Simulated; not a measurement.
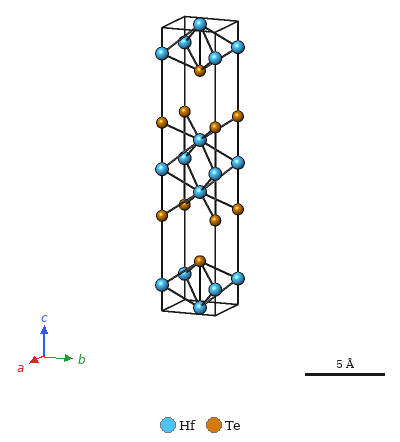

Fig. 1: The structure (ball-and-stick view of the cell 2 times as large as that of the calculation, set on its symmetry axes, seen slightly off an axis). An atom can appear more than once, as a periodic image.

## Two runs on Hf3Te2

System: Hf3Te2 (5 atoms in the cell).
Method of run 1: DFT, PBE, plane waves, PAW, no spin polarisation.

The structure derives from a Materials Project entry. Text and figures count atoms from 1; the logs count them from 0 in places.

## The input, run 1
```yaml
crystal:
  lattice:
    - [-1.851265924226, 1.851265924226, 9.263242329147]
    - [1.851265924226, -1.851265924226, 9.263242329147]
    - [1.851265924226, 1.851265924226, -9.263242329147]
  atoms:
    - { symbol: Hf, position: [0.9083210027853, 0.9083210027853, 5.57976955232e-36] }
    - { symbol: Hf, position: [0.09167899721467, 0.09167899721467, 6.366264253025e-37] }
    - { symbol: Hf, position: [0.5, 0.5, -2.201810431558e-36] }
    - { symbol: Te, position: [0.3358298397511, 0.3358298397511, 4.973709489295e-36] }
    - { symbol: Te, position: [0.6641701602489, 0.6641701602489, 6.144232722515e-36] }
basis:
  ecutwfc: 420
  ecutrho_ratio: 4
kpoints:
  mp_grid: { grid: [10, 10, 10] }
hamiltonian:
  xc: pbe
scf:
  occupations: { method: gaussian, width: 0.05 }
  n_extra_bands: 32
output:
  forces: true
  stress: true
```

Launched with:
```bash
dft run input.yaml --threads 4 --pin off --max-ram 8192MiB --backend cpu --events-out ev --progress --plain --runs-dir out
```

Hardware: 4 threads of Arm Neoverse V2, 24 GiB of memory available, shared host.

## Output, shortened to warnings, some set-up lines, iterations and results (run 1)
```
Basis set: ecut = 420 eV, 2499 PW (Γ), FFT grids on a1+a3, a2+a3, a3, exchange–correlation on 50×50×144 points (8 copies of the dense FFT grid, shifted against one another)
Symmetry: 16 space group operations
k-points: 102 of 1000
Initial density: superposition of atomic densities (neutral atoms: chi_scale 0, normalization atom), corrected by the library's trained network
[...]
SCF iter   1: F=—  HF=-61127.018885 eV  |F-HF|=—  |Δ(HF+E_count)|=         —  Δρ=4.60e-3  dr2=1.45e-1  ethr=1.77e-3  ⟨swp⟩=5.7  Hψ=34853  notcnv=0  defer=779
SCF iter   2: F=—  HF=-61127.101734 eV  |F-HF|=—  |Δ(HF+E_count)|=   8.28e-2  Δρ=7.19e-3  dr2=8.48e-1  ethr=1.32e-4  ⟨swp⟩=2.1  Hψ=11150  notcnv=0  defer=2541
SCF iter   3: F=—  HF=-61127.005666 eV  |F-HF|=—  |Δ(HF+E_count)|=   9.61e-2  Δρ=1.46e-3  dr2=1.05e-2  ethr=1.32e-4  ⟨swp⟩=2.4  Hψ=12434  notcnv=0  defer=2541
SCF iter   4: F=—  HF=-61127.004160 eV  |F-HF|=—  |Δ(HF+E_count)|=   1.51e-3  Δρ=4.60e-4  dr2=4.05e-4  ethr=9.53e-6  ⟨swp⟩=2.0  Hψ=12374  notcnv=0  defer=2505
SCF iter   5: F=—  HF=-61127.003988 eV  |F-HF|=—  |Δ(HF+E_count)|=   1.72e-4  Δρ=1.19e-4  dr2=1.74e-5  ethr=3.68e-7  ⟨swp⟩=2.0  Hψ=11920  notcnv=0  defer=2505
SCF iter   6: F=—  HF=-61127.003955 eV  |F-HF|=—  |Δ(HF+E_count)|=   3.26e-5  Δρ=3.65e-5  dr2=1.57e-6  ethr=1.58e-8  ⟨swp⟩=2.0  Hψ=11991  notcnv=0  defer=2505
SCF iter   7: F=—  HF=-61127.003955 eV  |F-HF|=—  |Δ(HF+E_count)|=   9.00e-8  Δρ=1.31e-5  dr2=1.29e-7  ethr=1.43e-9  ⟨swp⟩=2.0  Hψ=11638  notcnv=0  defer=2505
SCF iter   8: F=-61127.003955 eV  HF=-61127.003955 eV  |F-HF|=2.43e-9  |Δ(HF+E_count)|=   5.82e-8  Δρ=3.84e-6  dr2=9.81e-9  ethr=9.09e-11  ⟨swp⟩=4.0  Hψ=24536  notcnv=0
SCF 1 converged in 8 iterations: F = -61127.003955 eV  dr2 = 9.81e-9
SCF converged after 8 iterations
Free energy (F): -61127.003955 eV
Harris-Foulkes:  -61127.003955 eV  (|F-HF|=2.43e-9)
Internal energy: -61127.002750 eV  (E = F + TS)
E sigma→0 (E₀):  -61127.003352 eV
Entropy (-TS):   -0.001206 eV (-0.241 meV/atom)
Fermi energy:    15.492783 eV
--- Per-component energies (eV) ---
  E_band       = -560.610180
  E_kinetic    = 1632.361083
  E_local      = -23696.807108  (includes V_loc(G=0)·N_el)
  E_nonlocal   = -4353.846850
  E_hartree    = 11676.825340
  E_xc         = -1149.087000
  E_vxc        = -1007.650122  (∫ρ·V_xc dr)
  E_paw        = -30106.370972  (= ΣΔE_a)
  E_vpaw       = 3511.684368  (= ΣTr[D̂ρ^β])
  E_aug_tail   = -0.000362  (compensation charges beyond the density's cutoff)
  E_ewald      = -15130.076881
  E_smearing   = -0.001206  (= −TS)
  E_closure    = -0.000000  (closes the sum)
  Σ components = -61127.003955   (vs F -61127.003955, Δ=0.00e0)
--- Forces (eV/Å), atoms counted from 1 ---
  atom   1  Hf     0.00000000    -0.00000000     0.00063647
  atom   2  Hf     0.00000000     0.00000000    -0.00063647
  atom   3  Hf    -0.00000000     0.00000000     0.00000000
  atom   4  Te     0.00000000    -0.00000000     0.00085892
  atom   5  Te    -0.00000000    -0.00000000    -0.00085892
  max |Σ_I F_I| component: 8.67e-19 eV/Å
--- Stress (GPa, compression-positive) ---
        0.650135      -0.000000       0.000000
       -0.000000       0.650135       0.000000
        0.000000       0.000000       0.647128
  P = ⅓ Tr σ = 0.6491 GPa (6.491 kbar)
```

For run 2 the input was changed thus:
```diff
-    - [-1.851265924226, 1.851265924226, 9.263242329147]
-    - [1.851265924226, -1.851265924226, 9.263242329147]
-    - [1.851265924226, 1.851265924226, -9.263242329147]
+    - [-1.8418262693, 1.8418262693, 9.3584368534]
+    - [1.8418262693, -1.8418262693, 9.3584368534]
+    - [1.8418262693, 1.8418262693, -9.3584368534]
-    - { symbol: Hf, position: [0.9083210027853, 0.9083210027853, 5.57976955232e-36] }
-    - { symbol: Hf, position: [0.09167899721467, 0.09167899721467, 6.366264253025e-37] }
-    - { symbol: Hf, position: [0.5, 0.5, -2.201810431558e-36] }
-    - { symbol: Te, position: [0.3358298397511, 0.3358298397511, 4.973709489295e-36] }
-    - { symbol: Te, position: [0.6641701602489, 0.6641701602489, 6.144232722515e-36] }
+    - { symbol: Hf, position: [0.9075946, 0.9075946, 0.0] }
+    - { symbol: Hf, position: [0.0924054, 0.0924054, 0.0] }
+    - { symbol: Hf, position: [0.5, 0.5, 0.0] }
+    - { symbol: Te, position: [0.33751677, 0.33751677, 0.0] }
+    - { symbol: Te, position: [0.66248323, 0.66248323, 0.0] }
-  n_extra_bands: 32
+  eigenvalues: true
```

Predict how the results change.

With the same functional and potentials, run 2 lies 3.1 meV per atom higher. The pressure goes from 0.65 to 1.51 GPa. The largest force goes from 0.001 to 0.274 eV/Å. The number of SCF iterations is the same.

## Output, shortened to warnings, some set-up lines, iterations and results (run 2)
```
Basis set: ecut = 420 eV, 2499 PW (Γ), FFT grids on a1+a3, a2+a3, a3, exchange–correlation on 50×50×144 points (8 copies of the dense FFT grid, shifted against one another)
Symmetry: 16 space group operations
k-points: 102 of 1000
Initial density: superposition of atomic densities (neutral atoms: chi_scale 0, normalization atom), corrected by the library's trained network
[...]
SCF iter   1: F=—  HF=-61127.007127 eV  |F-HF|=—  |Δ(HF+E_count)|=         —  Δρ=4.82e-3  dr2=1.74e-1  ethr=1.77e-3  ⟨swp⟩=6.0  Hψ=22215  notcnv=0  defer=41
SCF iter   2: F=—  HF=-61127.013456 eV  |F-HF|=—  |Δ(HF+E_count)|=   6.33e-3  Δρ=4.03e-3  dr2=2.25e-1  ethr=1.58e-4  ⟨swp⟩=3.0  Hψ=9792  notcnv=0  defer=395
SCF iter   3: F=—  HF=-61126.989038 eV  |F-HF|=—  |Δ(HF+E_count)|=   2.44e-2  Δρ=1.12e-3  dr2=4.02e-3  ethr=1.58e-4  ⟨swp⟩=2.6  Hψ=8149  notcnv=0  defer=395
SCF iter   4: F=—  HF=-61126.988487 eV  |F-HF|=—  |Δ(HF+E_count)|=   5.51e-4  Δρ=4.94e-4  dr2=3.14e-4  ethr=3.65e-6  ⟨swp⟩=2.0  Hψ=12173  notcnv=0  defer=395
SCF iter   5: F=—  HF=-61126.988312 eV  |F-HF|=—  |Δ(HF+E_count)|=   1.75e-4  Δρ=1.41e-4  dr2=3.53e-5  ethr=2.86e-7  ⟨swp⟩=2.0  Hψ=11947  notcnv=0  defer=395
SCF iter   6: F=—  HF=-61126.988280 eV  |F-HF|=—  |Δ(HF+E_count)|=   3.23e-5  Δρ=4.76e-5  dr2=2.58e-6  ethr=3.21e-8  ⟨swp⟩=2.0  Hψ=12341  notcnv=0  defer=395
SCF iter   7: F=—  HF=-61126.988280 eV  |F-HF|=—  |Δ(HF+E_count)|=   1.31e-8  Δρ=1.75e-5  dr2=4.34e-7  ethr=2.35e-9  ⟨swp⟩=2.0  Hψ=11592  notcnv=0  defer=395
SCF iter   8: F=-61126.988280 eV  HF=-61126.988280 eV  |F-HF|=4.22e-8  |Δ(HF+E_count)|=   4.46e-9  Δρ=4.98e-6  dr2=5.04e-8  ethr=9.09e-11  ⟨swp⟩=10.0  Hψ=28652  notcnv=0
SCF 1 converged in 8 iterations: F = -61126.988280 eV  dr2 = 5.04e-8
SCF converged after 8 iterations
Free energy (F): -61126.988280 eV
Harris-Foulkes:  -61126.988280 eV  (|F-HF|=4.22e-8)
Internal energy: -61126.984514 eV  (E = F + TS)
E sigma→0 (E₀):  -61126.986397 eV
Entropy (-TS):   -0.003766 eV (-0.753 meV/atom)
Fermi energy:    15.495070 eV
--- Per-component energies (eV) ---
  E_band       = -561.113717
  E_kinetic    = 1633.421699
  E_local      = -23945.434627  (includes V_loc(G=0)·N_el)
  E_nonlocal   = -4353.712815
  E_hartree    = 11800.669112
  E_xc         = -1149.480840
  E_vxc        = -1008.190955  (∫ρ·V_xc dr)
  E_paw        = -30106.519593  (= ΣΔE_a)
  E_vpaw       = 3511.461438  (= ΣTr[D̂ρ^β])
  E_aug_tail   = -0.000372  (compensation charges beyond the density's cutoff)
  E_ewald      = -15005.927078
  E_smearing   = -0.003766  (= −TS)
  E_closure    = -0.000000  (closes the sum)
  Σ components = -61126.988280   (vs F -61126.988280, Δ=0.00e0)
--- Forces (eV/Å), atoms counted from 1 ---
  atom   1  Hf     0.00000000    -0.00000000     0.27408046
  atom   2  Hf     0.00000000     0.00000000    -0.27408046
  atom   3  Hf    -0.00000000     0.00000000     0.00000000
  atom   4  Te    -0.00000000     0.00000000    -0.21138671
  atom   5  Te     0.00000000     0.00000000     0.21138671
  max |Σ_I F_I| component: 5.55e-17 eV/Å
--- Stress (GPa, compression-positive) ---
        1.917134       0.000000       0.000000
        0.000000       1.917134       0.000000
        0.000000       0.000000       0.703128
  P = ⅓ Tr σ = 1.5125 GPa (15.125 kbar)
```

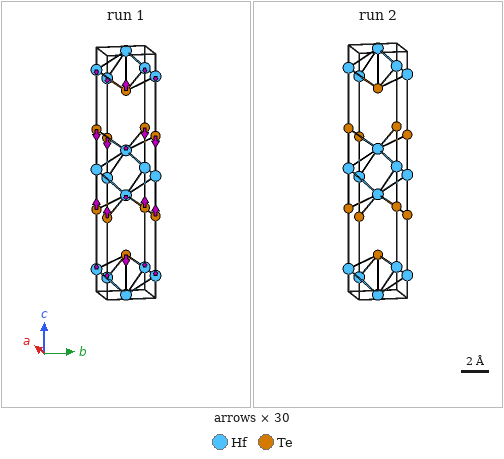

Fig. 2: The two input geometries at one scale (ball-and-stick view of the cell 2 times as large as that of the calculation, set on its symmetry axes, seen at an oblique angle). The pink arrows on the first give the shifts of the atoms relative to the cell, magnified 30 times. The largest moves relative to the cell, 0.032 Å, are those of Te atoms. Largest moves by element: Te 0.032 Å, Hf 0.014 Å. The drawn cell changes at constant volume: a = b 3.703 → 3.684 Å (−0.5 %), c 18.526 → 18.717 Å (+1.0 %). Among the contacts that change: Hf–Te 2.942 → 2.916 Å, Hf–Hf 3.121 → 3.127 Å.

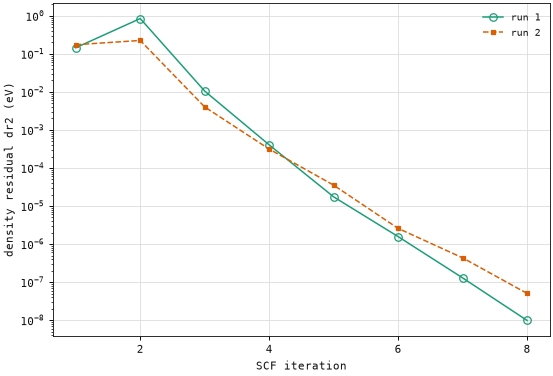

Fig. 3: Convergence of the two runs: density residual dr2 against the SCF iteration. Run 1 takes 8 iterations in all, and run 2 takes 8.

## The two runs side by side

| quantity | run 1 | run 2 |
| --- | --- | --- |
| outcome | converged | converged |
| free energy per atom (eV) | −12225.4008 | −12225.3977 |
| energy per atom, smearing taken to zero (eV) | −12225.4007 | −12225.3973 |
| pressure (GPa) | 0.65 | 1.51 |
| largest force (eV/Å) | 0.001 | 0.274 |
| SCF iterations | 8 | 8 |
| irreducible k-points | 102 | 102 |
| plane waves at Γ | 2499 | 2499 |
| gap on the mesh (eV) | – | 0.00 |
| wall time (shared host) | 12 s | 9.9 s |

For both runs: Spin–orbit coupling is left out, which matters for Hf.
